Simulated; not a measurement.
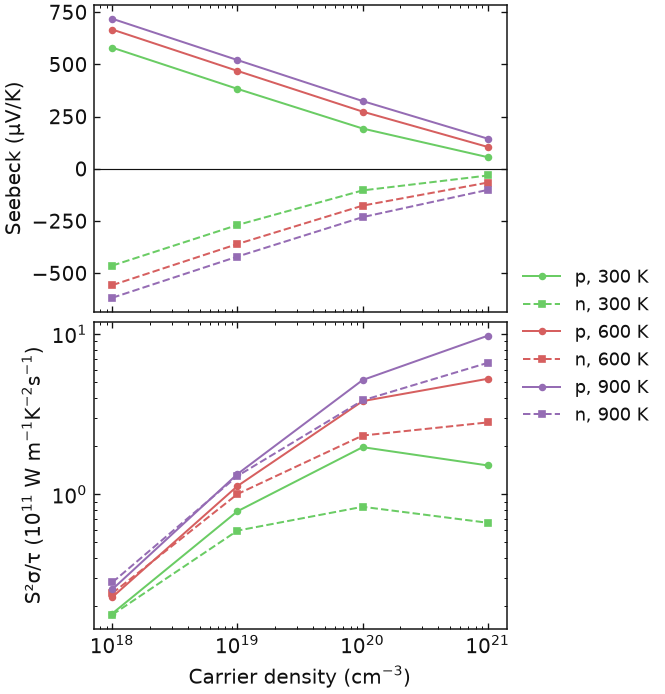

Seebeck coefficient and power factor over the relaxation time against doping (rigid bands, constant relaxation time).

System: AlAs, space group F-43m, 2 atoms in the cell; a = 4.05 Å, b = 4.05 Å, c = 4.05 Å, α = 60.00°, β = 60.00°, γ = 60.00°.

Computed with an electronic-structure code: DFT PBE, scalar-relativistic, plane waves, PAW, no spin polarisation, 8×8×8 k mesh, 420 eV cutoff.

**What are the Seebeck coefficients at 300 K and 10¹⁹ cm⁻³, and what do they say about the bands?**

At 300 K and 10¹⁹ cm⁻³ the Seebeck coefficient is 383 μV/K for holes and −269 μV/K for electrons; the larger size for holes shows the larger density-of-states mass of the valence band.

**Which case has the largest power factor over τ?**

The largest power factor over τ is for p type at 10²¹ cm⁻³ and 900 K, about 9.8 × 10¹¹ W m⁻¹ K⁻² s⁻¹.

The bands are interpolated from a finite k mesh, so the values are approximate.

The run behind this (2 atoms in its input, 2 SCF iterations) took 2.9 min of wall time on one thread of Arm Neoverse V1, with a peak memory of 0.8 GiB. The host was shared with other jobs. The program was a development build.
